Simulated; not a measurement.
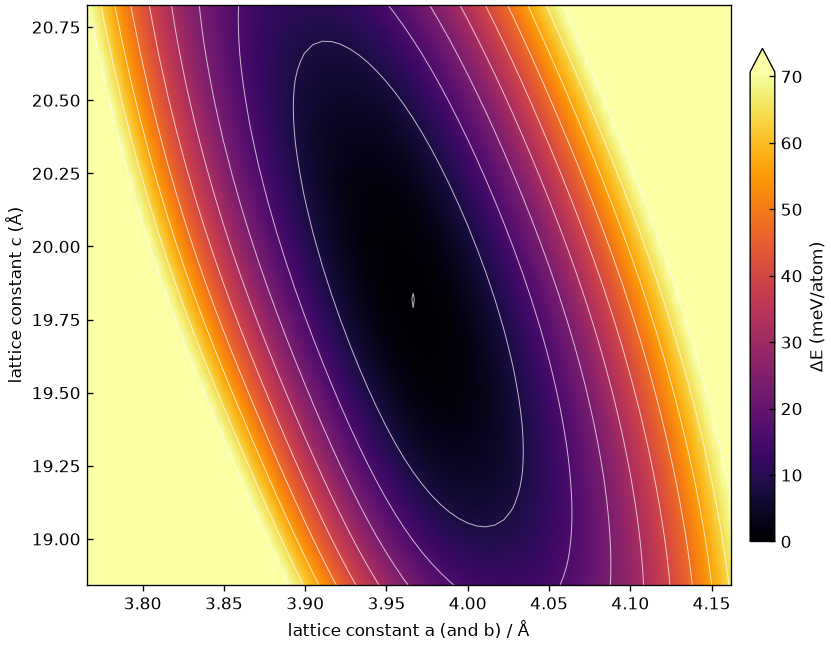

Energy landscape of TePt (R-3m, No. 166; 4 atoms in the cell). The energy is mapped over the lattice constants a and c of the conventional cell. Coordinates scanned: (1) lattice constant a (and b); (2) lattice constant c. Nothing is relaxed (fractional coordinates fixed). The scan uses a 5 × 5 grid. Points are written as (first, second). Energies: meV/atom, counted from the lowest grid point. All numbers below come from DFT PBEsol, scalar-relativistic, plane waves, PAW. Settings: cutoff 420 eV, k-mesh 12×12×12, gaussian smearing 0.15 eV, no spin polarisation.

In the figure: a smooth colour map with a few white contour lines, one colour for all values above the top of the scale. Between grid points the surface is interpolated. 

What does the map say about the system?

Answer. The lowest grid point is at (3.964 Å, 19.83 Å). It is the only kind of minimum in the scanned range. The highest grid point, (3.765 Å, 18.84 Å), lies 260 meV/atom above the lowest.

Each point was launched as `dft run input.yaml --threads 2 --pin off --max-ram 4096MiB --backend cpu --events-out ev --progress --plain --runs-dir out`. Time for the 25 points that were run: 15 min on 2 threads of Arm Neoverse N1 (shared host).

PAW datasets: the set soft_1.
